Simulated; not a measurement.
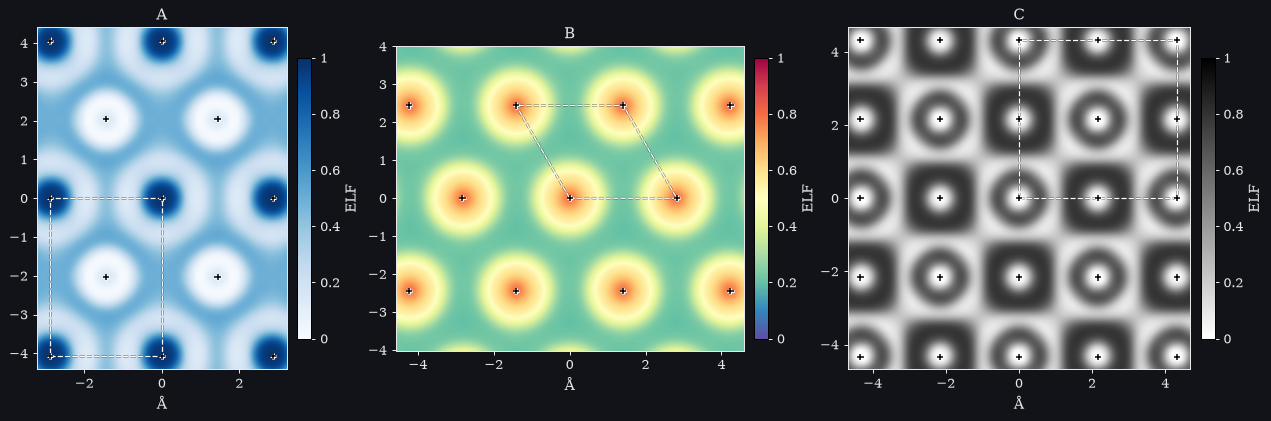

The ELF of 3 systems, each on a plane through atoms (crosses mark nuclei in the plane).

The calculation used Kohn-Sham DFT of a periodic cell, PBEsol, built-in PAW.

System 1: Au, the (001) plane of the conventional cell. Space group P6₃/mmc; computed pressure about 10 GPa in this cell.

```xyz
2
Lattice="2.8238 0.0000 0.0000 -1.4119 2.4455 0.0000 0.0000 0.0000 4.6877" Properties=species:S:1:pos:R:3 pbc="T T T"
Au    1.4119    0.8152    1.1719
Au    0.0000    1.6304    3.5158
```

System 2: AlCo, the (110) plane of the conventional cell. Space group Pm-3m; a cell that goes back to a database of computed crystals (as listed there, or changed since), not necessarily the ambient phase; computed pressure about −9 GPa in this cell; the program warned that a starting moment wasn't kept; spin-polarised, but the moments vanished.

```cif
data_structure
_symmetry_space_group_name_H-M 'P 1'
_symmetry_Int_Tables_number 1
_cell_length_a 2.8747
_cell_length_b 2.8747
_cell_length_c 2.8747
_cell_angle_alpha 90.000
_cell_angle_beta 90.000
_cell_angle_gamma 90.000
_cell_volume 23.76
loop_
_atom_site_label
_atom_site_type_symbol
_atom_site_fract_x
_atom_site_fract_y
_atom_site_fract_z
_atom_site_occupancy
Co1 Co 0.50000 0.50000 0.50000 1
Al1 Al 0.00000 0.00000 0.00000 1
```

System 3: TiC, the (010) plane of the conventional cell. Space group Fm-3m; a cell that goes back to a database of computed crystals (as listed there, or changed since), not necessarily the ambient phase; computed pressure about −7 GPa in this cell.

```xyz
8
Lattice="4.3314 0.0000 0.0000 0.0000 4.3314 0.0000 0.0000 0.0000 4.3314" Properties=species:S:1:pos:R:3 pbc="T T T"
Ti    0.0000    0.0000    0.0000
Ti    2.1657    2.1657    0.0000
Ti    2.1657    0.0000    2.1657
Ti    0.0000    2.1657    2.1657
C     2.1657    0.0000    0.0000
C     0.0000    2.1657    0.0000
C     0.0000    0.0000    2.1657
C     2.1657    2.1657    2.1657
```

### Match each panel to its system.

Panel A is system 2, AlCo: the plane holds Co and Al. Al–Co (2.49 Å): the ELF is about 0.40 at the midpoint. Panel B is system 1, Au: the plane holds Au. Au–Au (2.82 Å): the ELF is about 0.20 at the midpoint: no localised pair shows between them. Panel C is system 3, TiC: the plane holds Ti and C. Ti–C (2.17 Å): the ELF peaks at about 0.80 in the valence shell of C, 0.7 Å from its nucleus, and is about 0.30 at the midpoint.

Wall-clock times with 2 atoms in the input: PBEsol single point, 2.8 s on one thread of Intel Xeon at 2.3 GHz; PBEsol band structure, 5 s on one thread of Intel Xeon at 2.3 GHz; PBEsol cell relaxation, 7.2 s on 2 threads of AMD EPYC 7R43 (Zen 3). Launch command of the longest: `dft run input.yaml --threads 2 --pin off --max-ram 5632MiB --backend cpu --events-out ev --progress --plain --runs-dir out`. Each time covers all that its run computed. The hosts were shared with other jobs. The program was a development build.
